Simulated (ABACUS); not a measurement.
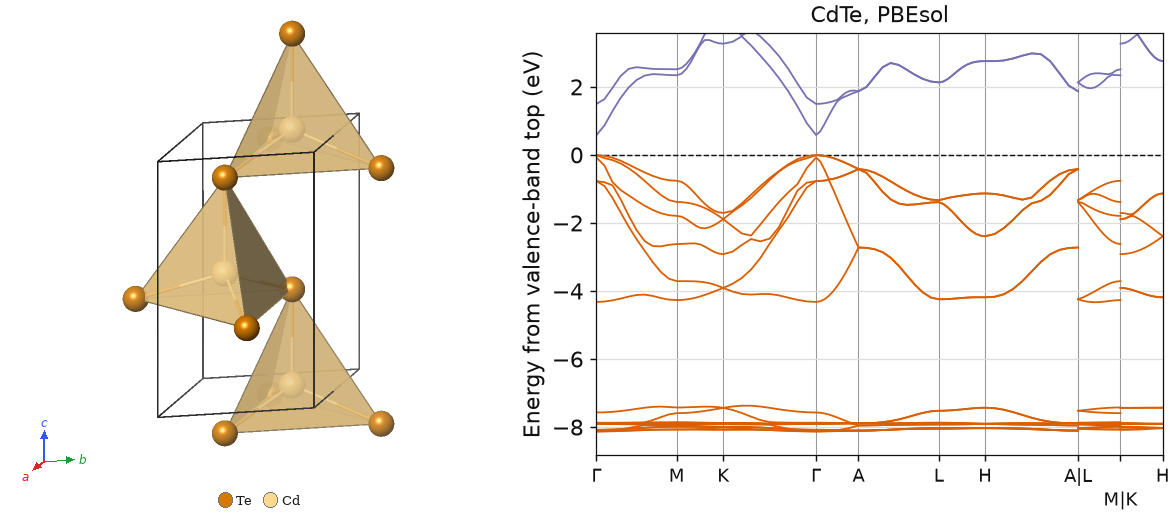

Band structure, beside the structure. Energies are counted from the top of the valence band.

System: wurtzite CdTe, space group P6_3mc (No. 186), 4 atoms in the cell.

```cif
data_structure
_symmetry_space_group_name_H-M 'P6_3mc'
_symmetry_Int_Tables_number 186
_cell_length_a 4.6333
_cell_length_b 4.6333
_cell_length_c 7.6024
_cell_angle_alpha 90.000
_cell_angle_beta 90.000
_cell_angle_gamma 120.000
_cell_volume 141.34
loop_
_atom_site_label
_atom_site_type_symbol
_atom_site_symmetry_multiplicity
_atom_site_Wyckoff_symbol
_atom_site_fract_x
_atom_site_fract_y
_atom_site_fract_z
_atom_site_occupancy
Te1 Te 2 b 0.66667 0.33333 0.87464 1
Cd1 Cd 2 b 0.66667 0.33333 0.50036 1
```

Computed with ABACUS 3.10.1: PBEsol, GBRV ultrasoft 1.5 PBE, no spin polarisation, no spin-orbit coupling, 544 eV cutoff, Fermi-Dirac smearing of 0.05 eV.

**Metal, semiconductor or insulator, and what is the gap?**

The bands leave a gap. The gap along this path is 0.59 eV and direct: both edges lie at Γ.

**How many bands meet at the valence-band top?**

Two bands meet at the valence-band top at Γ: it is doubly degenerate (spin aside). The next level lies only 0.07 eV lower.

The density is read from an earlier self-consistent run, whose mesh may be coarse. The potentials were made for another functional. Spin-orbit coupling is left out, which matters for Te. LDA, GGA and most meta-GGA functionals understate gaps. The usual form of CdTe is zincblende.

Time and hardware: the ABACUS run behind this (4 atoms in its input, one SCF iteration) took 21 s of wall time on 4 MPI ranks of Intel Xeon 6975P-C (Granite Rapids). Command: `OMP_NUM_THREADS=1 mpirun -np 4 abacus > log`. The host was shared with other jobs, which can slow a run.
